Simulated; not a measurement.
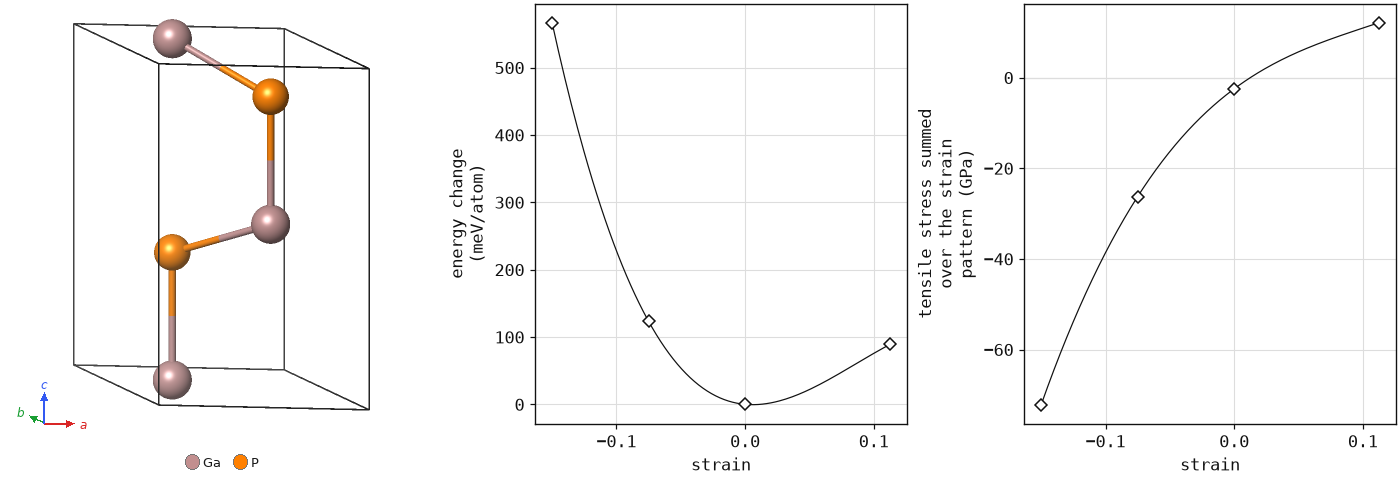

**Figure.** Energy change and tensile stress summed over the strain pattern against strain for GaP, space group P6_3mc (No. 186). The cell is drawn beside the plot.

The energy rises on both sides of the starting structure, which is therefore the lowest of these points. The energy change is 567 meV/atom at strain −0.1500 and 89 meV/atom at 0.1125; the lowest computed point is at strain 0.0000 (0 meV/atom), and no other minimum shows among the points. The tensile stress summed over the strain pattern rises from −72.2 GPa at strain −0.1500 to 12.1 GPa at 0.1125, and changes sign near 0.02.

Computed with an electronic-structure code: homogeneous strain of a crystal along one Voigt pattern with engineering shear, fractional coordinates fixed, by plane-wave density functional theory with PAW datasets, free energies less that of the undisturbed cell; scalar-relativistic. Level: PBE, no spin polarisation.

- wave cutoff: 420 eV
- k mesh: 9×9×4
- occupations: Gaussian
- smearing width: 0.05 eV
- k shift: (0, 0, 0) (mesh steps)
- start: as given
- strain pattern: (0, 0, 1, 0, 0, 0) (xx yy zz yz xz xy with engineering shear)

Structure:
```yaml
crystal:
  lattice:
    - [3.84172, 0.00000, 0.00000]
    - [-1.92086, 3.32703, 0.00000]
    - [0.00000, 0.00000, 6.33293]
  atoms:
    - { symbol: Ga, position: [0.66667, 0.33333, 0.50005] }
    - { symbol: Ga, position: [0.33333, 0.66667, 0.00005] }
    - { symbol: P, position: [0.66667, 0.33333, 0.87395] }
    - { symbol: P, position: [0.33333, 0.66667, 0.37395] }
```

Note: odd k mesh can miss points on the zone edge; reference crystal is not relaxed.

Cost: 4 of the runs behind this (PBE single point; inputs of 4 atoms) needed 5.8 to 9.1 s of wall time each, on one thread (processor not recorded). Launch command: `dft run input.yaml --threads 1 --pin off --max-ram 1228MiB --backend cpu --events-out ev --progress --plain --runs-dir out`. The program was a development build.
